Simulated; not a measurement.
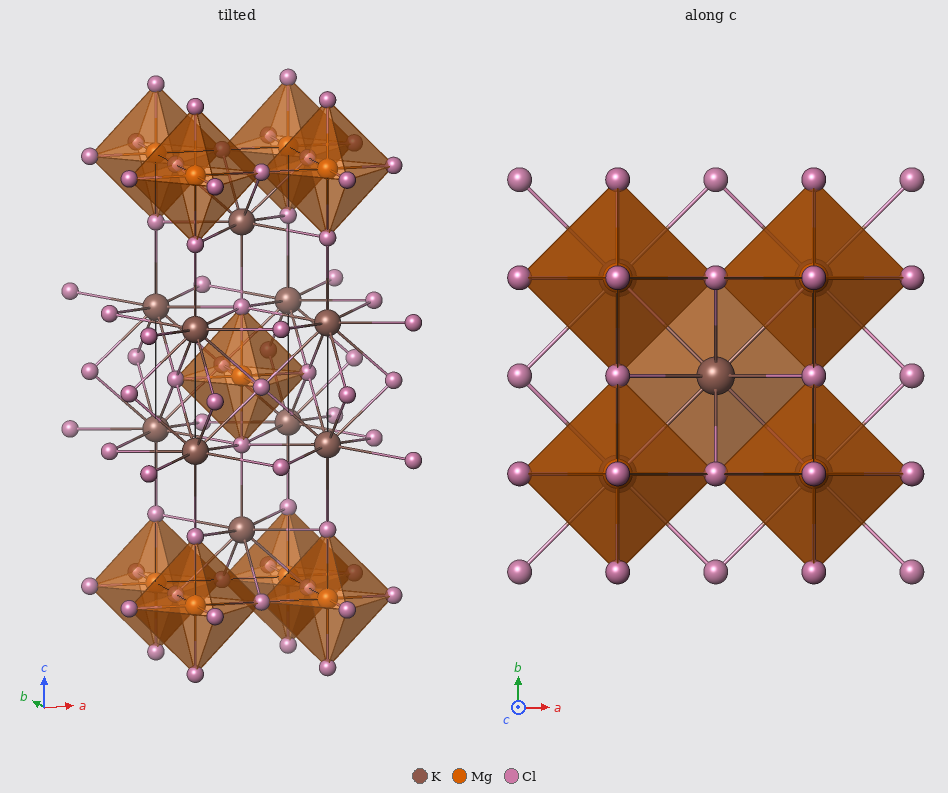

Shown here is a polyhedral view of the crystal, taken slightly off an axis and along the c axis. The outline marks the conventional unit cell. Some atoms of the next cells are drawn as well.

K₂MgCl₄, K₂NiF₄ type, space group I4/mmm (No. 139), a = 4.937 Å, b = 4.937 Å, c = 15.609 Å, α = 90.00°, β = 90.00°, γ = 90.00°. Starting structure: a structure listed in the Materials Project. Earlier steps of the study, as a rule a relaxation of our own, may have changed the cell and positions, so they can lie some per cent off the listed ones. It was run through an electronic-structure code as a DFT input.

This one geometry was computed with an electronic-structure code (DFT, plane waves, PAW) at four levels of theory: PBE, r2SCAN, HSE06 and PBE0. It was relaxed beforehand with r2SCAN.

Q: How does the band gap change with the level of theory?

A: PBE: a gap of 4.92 eV, indirect; r2SCAN: a gap of 5.69 eV, indirect; HSE06: a gap of 6.27 eV, indirect; PBE0: a gap of 7.01 eV, indirect.

Q: Collect the results in a table.

A:
| level | cutoff (eV) | k-mesh of the run's cell | gap (eV) | pressure (GPa) |
| --- | --- | --- | --- | --- |
| PBE | 420 | 8×8×8 | 4.92 | 1.0 |
| r2SCAN | 500 | 8×8×8 | 5.69 | 0.0 |
| HSE06 | 420 | 4×4×4 | 6.27 | 0.4 |
| PBE0 | 420 | 4×4×4 | 7.01 | 0.4 |

Gaps are taken on the k-mesh, the band path or extra points of each run.

Wall-clock times with 7 atoms in the input: PBE band structure, 8.5 s; r2SCAN single point, 18 s; HSE06 single point, 2.2 min; PBE0 single point, 2.3 min. They ran on 4 threads of Arm Neoverse V1. Launch command: `dft run input.yaml --threads 4 --pin off --max-ram 5529MiB --backend cpu --events-out ev --progress --plain --runs-dir out`. This isn't a like-for-like benchmark. The hosts were shared with other jobs. The program was a development build.
